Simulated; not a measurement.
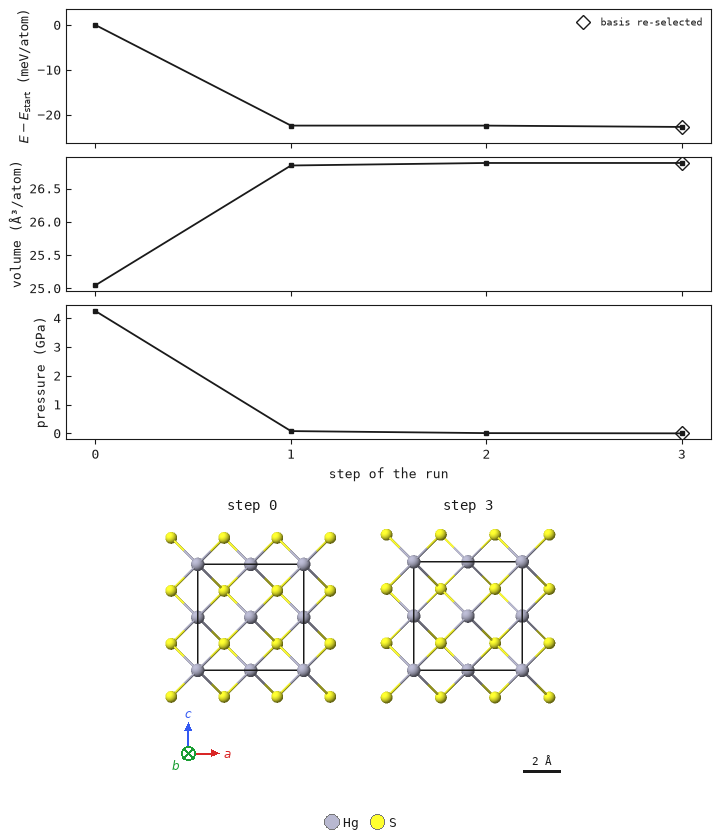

First and last geometry of a relaxation of crystalline HgS (set up in F-43m), with the history of the run. Style: ball-and-stick. Shown: the conventional cell (4 times the calculation's cell), along the b axis. Lengths and directions refer to the drawn axes.

The calculation used DFT PBE, scalar-relativistic, plane waves, PAW.

The input:
```yaml
crystal:
  lattice:
    - [0.0, 2.92585, 2.92585]
    - [2.92585, 0.0, 2.92585]
    - [2.92585, 2.92585, 0.0]
  atoms:
    - { symbol: Hg, position: [0.0, 0.0, 0.0] }
    - { symbol: S, position: [0.25, 0.25, 0.25] }
basis:
  ecutwfc: 420
kpoints:
  mp_grid: { grid: [12, 12, 12] }
hamiltonian:
  xc: pbe
scf:
  occupations: { method: gaussian, width: 0.1 }
output:
  forces: true
  stress: true
  eigenvalues: true
relax:
  adjacent_minimum: "off"
  f_tol: 0.005
  max_steps: 80
  cell: { stress_tol: 0.05 }
```

Run as
```bash
dft run input.yaml --threads 4 --pin off --max-ram 11264MiB --backend cpu --events-out ev --progress --plain --runs-dir out
```

### Did the run converge, and what did it change?

It converged. The energy falls by 22.7 meV per atom in 2 accepted moves (3 points after the start). All forces vanish by symmetry, so only the cell relaxes. Pressure: 4.25 GPa at the start and 0.00 GPa at the end. At 1 point the geometry stayed and the basis and grid were re-selected for the new cell (energy shift of 0.3 meV per atom at most each time). The atoms keep their places relative to the cell (all moves are under 0.005 Å). Cell: a = b = c 5.852 → 5.991 Å (+2.4 %). Volume +7.3 %. Some distances before and after: Hg1–S2 2.534 → 2.594 Å. The space group stays F-43m (No. 216).

```csv
step,"E − E(0), meV/atom","pressure, GPa","volume, Å³/atom",note
0,0.00,4.25,25.047,
1,-22.41,0.08,26.846,
2,-22.42,0.01,26.884,
3,-22.72,0.00,26.884,"same geometry, new basis"
```
